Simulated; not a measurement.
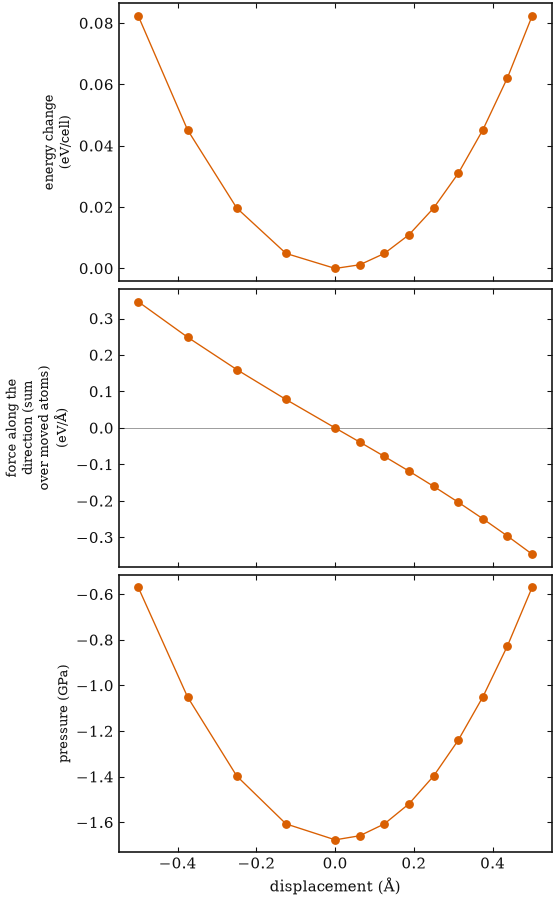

The picture above shows the energy change, force along the direction (sum over moved atoms) and pressure against displacement for CsBr, space group Pm-3m (No. 221).

Structure:
```
CELL_PARAMETERS angstrom
4.28600 0.00000 0.00000
0.00000 4.28600 0.00000
0.00000 0.00000 4.28600
ATOMIC_POSITIONS crystal
Cs 0.00000 0.00000 0.00000
Br 0.50000 0.50000 0.50000
```

How it was computed, with an electronic-structure code: all atoms of one element of a crystal moved along a line, all else fixed, by plane-wave density functional theory with PAW datasets, free energies less that of the undisturbed cell, pressure positive in compression; scalar-relativistic. Level: LDA, no spin polarisation.

- wave cutoff: 420 eV
- k mesh: 6×6×6
- occupations: Gaussian
- smearing width: 0.05 eV
- k shift: (0, 0, 0) (mesh steps)
- start: as given
- moved element: Cs
- direction: (0, 1, 0) (Cartesian unit vector)

The points at displacement −0.375, −0.125, 0.25 and 0.5 follow from computed ones by symmetry.

### Is the given structure stable along this path?

Yes: the energy rises on both sides of the starting structure, which is therefore a minimum along this path.

### Read off the course of the force along the direction (sum over moved atoms).

It falls from 0.3460 eV/Å at displacement −0.5000 Å to −0.3460 eV/Å at 0.5000 Å, and changes sign near 0.00 Å.

Caveats: reference crystal is not relaxed.

The computed values:

| displacement (Å) | energy change (eV/cell) | force along the direction (sum over moved atoms) (eV/Å) | pressure (GPa) |
| --- | --- | --- | --- |
| −0.5000 | 0.0823 | 0.3460 | −0.570 |
| −0.3750 | 0.0452 | 0.2490 | −1.050 |
| −0.2500 | 0.0197 | 0.1601 | −1.397 |
| −0.1250 | 0.0049 | 0.0781 | −1.607 |
| 0.0000 | 0.0000 | 0.0000 | −1.677 |
| 0.0625 | 0.0012 | −0.0388 | −1.659 |
| 0.1250 | 0.0049 | −0.0781 | −1.607 |
| 0.1875 | 0.0110 | −0.1184 | −1.519 |
| 0.2500 | 0.0197 | −0.1601 | −1.397 |
| 0.3125 | 0.0310 | −0.2036 | −1.240 |
| 0.3750 | 0.0452 | −0.2490 | −1.050 |
| 0.4375 | 0.0622 | −0.2964 | −0.826 |
| 0.5000 | 0.0823 | −0.3460 | −0.570 |

Run times: 9 of the runs behind this (LDA single point; inputs of 2 atoms) needed 1.4 to 4 s of wall time each (median 4 s), on one thread (processor not recorded). The program was a development build.
